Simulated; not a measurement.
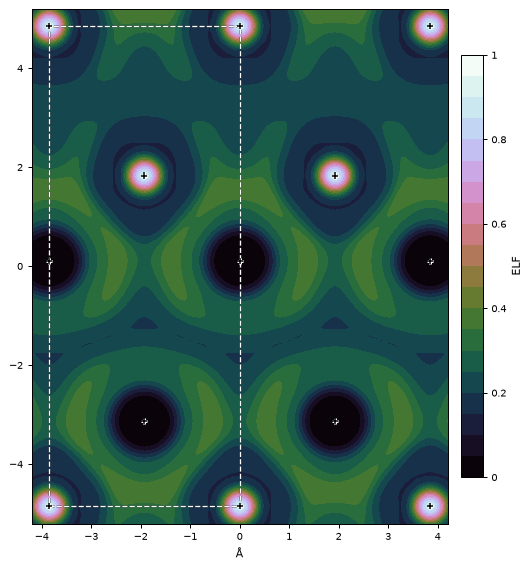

The ELF on a plane through atoms (crosses mark nuclei in the plane).

Computed with DFT PBEsol, scalar-relativistic, plane waves, PAW.

Candidates:
A. Cu₃Sn, a = 5.60 Å, b = 5.60 Å, c = 3.85 Å, α = 90.00°, β = 90.00°, γ = 120.00°. Space group P6₃/mmc; a cell that goes back to a database of computed crystals (as listed there, or changed since), not necessarily the ambient phase; computed pressure about 11 GPa in this cell; computed without spin polarisation; PAW files of the earlier set (soft_1).
B. WO₃, a = 5.39 Å, b = 5.39 Å, c = 3.82 Å, α = 90.00°, β = 90.00°, γ = 90.00°. Space group P4/nmm; changed on purpose from its base cell (shift of W1 along [0 0 1], its symmetry partners moved alike: +0.150 A in the relaxed cell; c/a of the conventional cell at fixed volume 0.7082); not relaxed (largest force 0.7 eV/Å); computed pressure about −3 GPa in this cell; PAW files of the earlier set (soft_1).

### Which candidate gave the map?

Candidate A: Cu₃Sn on the (110) plane of the conventional cell, which holds Cu and Sn. Cu–Sn (2.58 Å): the ELF is about 0.35 at the midpoint.

Run times: of two timed runs behind this (PBEsol single point; inputs of 8 atoms), the shorter took 28 s of wall time and the longer 41 s, on 2 to 4 threads of Arm Neoverse N1. The hosts were shared, so the times are rough. The program was a development build.
